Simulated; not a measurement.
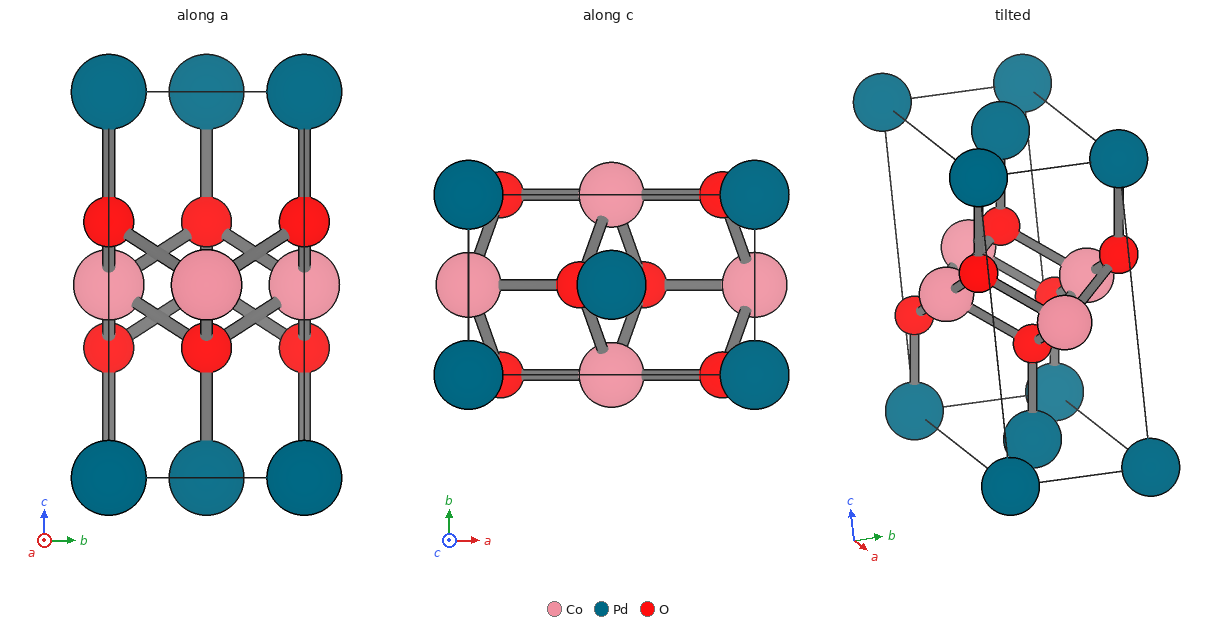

Drawn in the ball-and-stick manner and seen along the a axis, along the c axis and slightly off an axis. Atoms at the boundary of the conventional unit cell (the box) are drawn once for each face, edge or corner they touch.

### What is the chemical formula?

CoPdO2. The cell holds 2 Co, 2 Pd, 4 O, counting shared atoms by their share.

### Identify the Bravais lattice.

Base-centred monoclinic.

### Space group?

C2/m (No. 12), with Co on 2d, Pd on 2a and O on 4i.

### Describe the connectivity.

The bonds build a three-dimensional framework.

The cell started as a structure as deposited in the Crystallography Open Database. The cell was then strained or its atoms displaced on purpose. It was set up as input for a calculation with the program.

Timing: the PBE+U cell relaxation behind this (12 atoms in its input) was stopped at its time limit after 5.8 min of wall time on one thread of Arm Neoverse V1, with a peak memory of 2 GiB. The host was shared, and the program was a development build.
